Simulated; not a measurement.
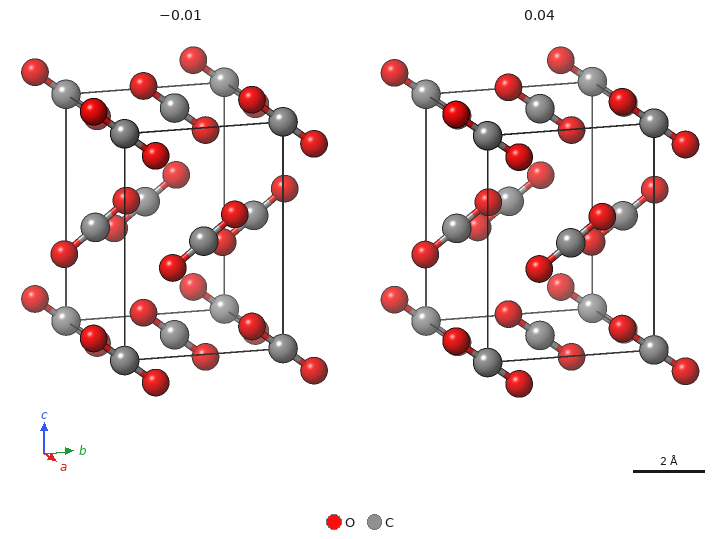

A crystal of CO₂ (set up in Cmce), held at several strains, with the atoms relaxed (per unit of the tabulated number the cell is strained by 1.0 along b, 1.0 along a). The picture shows the first and the last member. Style: ball-and-stick. Shown: the conventional cell (2 times the calculation's cell), slightly off an axis. Lengths and directions refer to the drawn axes.

Computed with an electronic-structure code: PBEsol, built-in PAW. Set-up: plane-wave cutoff 420 eV; k-point mesh 6 × 6 × 4; occupations fermi-dirac; smearing width 0.05 eV; no spin polarisation; atoms relaxed in a fixed cell; force threshold 0.01 eV/Å.

```json
{"strain": "−0.01", "energy (meV/atom)": "2.21"}
{"strain": "0", "energy (meV/atom)": "0.00"}
{"strain": "0.01", "energy (meV/atom)": "−1.81"}
{"strain": "0.02", "energy (meV/atom)": "?"}
{"strain": "0.04", "energy (meV/atom)": "−5.69"}
```

Q: Fill in the missing row.

A: A parabola through three neighbouring rows (0, 0.01, 0.04) gives, with Lagrange weights, (−0.5000)(0.00) + (1.3333)(−1.81) + (0.1667)(−5.69) = −3.36 meV/atom. The calculation gives −3.34 meV/atom. The estimate is 0.02 meV/atom too low. The lowest tabulated energy lies at 0.04, so the unstrained cell isn't a minimum along this strain at this level.

The whole series:

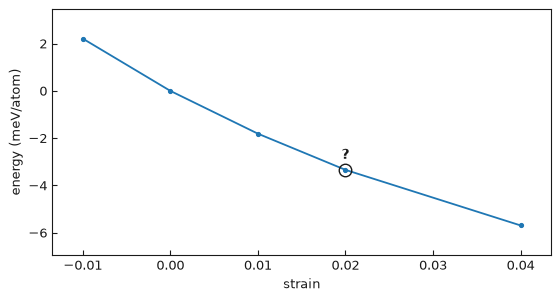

Whether another phase lies lower wasn't checked.

Limits of the set-up: without a dispersion correction the spacing of layers or molecules that only dispersion holds together is unreliable.

Timing: 5 timed runs behind this (PBEsol relaxation; inputs of 6 atoms) needed 6.2 to 10 s of wall time each (median 8.5 s), on 2 threads of Arm Neoverse V2. Launch command: `dft run input.yaml --threads 2 --pin off --max-ram 5632MiB --backend cpu --events-out ev --progress --plain --runs-dir out`. The hosts were shared, so the times are rough. The program was a development build.
